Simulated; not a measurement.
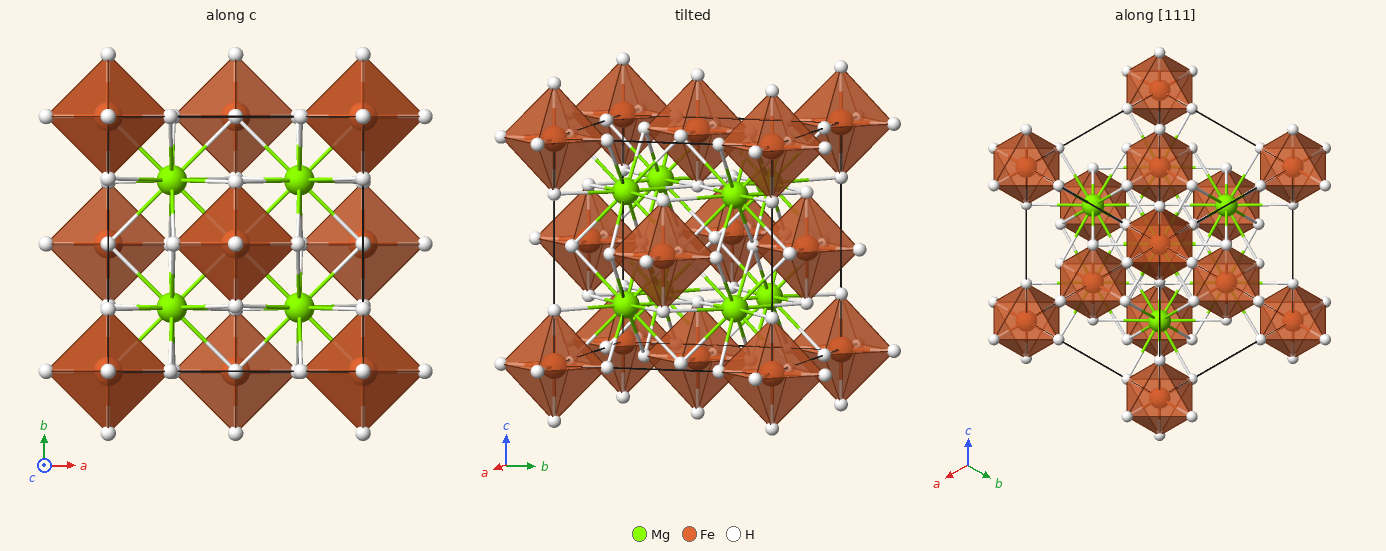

Drawn in the polyhedral manner and seen along the c axis, slightly off an axis and along [111]. The parallelepiped is the conventional unit cell. Some neighbours outside the box are added.

Connected in the drawing: Fe–H up to 1.95 Å, H–Mg up to 2.34 Å (cut-off distances).

The composition is Mg2FeH6.

What are the neighbours of H?

Answer. Each H has four Mg and one Fe in a distorted square pyramidal arrangement.

Which atoms are bonded to Fe?

Answer. Six H in an octahedral arrangement.

How do the coordination polyhedra connect to each other, and what are they?

Answer. The polyhedra are FeH6 octahedra; they share no atoms with one another.

Provenance: a structure listed in the Materials Project. Earlier steps of the study may have refined or changed the cell and positions. It was the input of a calculation with the program.

Run time: the PBE single point behind this (9 atoms in its input) needed 1.4 s on one thread of Intel Xeon 6975P-C (Granite Rapids). The host was shared, and the program was a development build.
